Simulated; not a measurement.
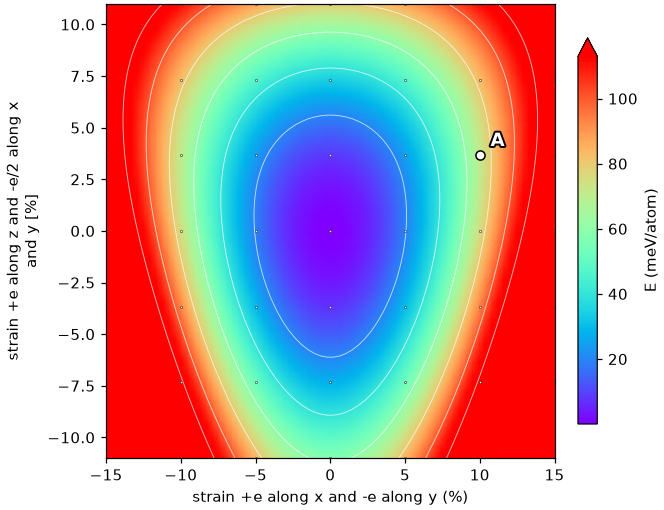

GaSb (F-43m, No. 216; 2 atoms in the cell). The energy is mapped over two homogeneous strains. Coordinates scanned: (1) strain +e along x and -e along y; (2) strain +e along z and -e/2 along x and y. Nothing is relaxed (symmetry fixes all fractional coordinates). The scan uses a 7 × 7 grid; 28 points were computed and 21 follow by symmetry. Points are written as (first, second). All energies are given in meV/atom relative to the lowest grid point. 6 points of the grid have a gap on the k-mesh. Level of theory: DFT PBEsol, scalar-relativistic, plane waves, PAW. Settings: cutoff 420 eV, k-mesh 12×12×12, gaussian smearing 0.15 eV, no spin polarisation.

The picture shows a smooth colour map with a few white contour lines, dots at the grid points, one colour for all values above the top of the scale, the point A. Between grid points the surface is interpolated.

Which way does the force act at A, and how strong is it?

A, at (10 %, 3.7 %), is not a stationary point. The computed force is 12 meV/atom for each 1 % towards smaller values of the first coordinate and 1 meV/atom for each 1 % towards smaller values of the second coordinate.

PAW datasets: the set soft_1.

The run behind this (2 atoms in its input) took 23 min of wall time on one thread of Arm Neoverse N1. Command: `dft run input.yaml --threads 1 --pin off --max-ram 2048MiB --backend cpu --events-out ev --progress --plain --runs-dir out`. The host was shared, and the program was a development build.
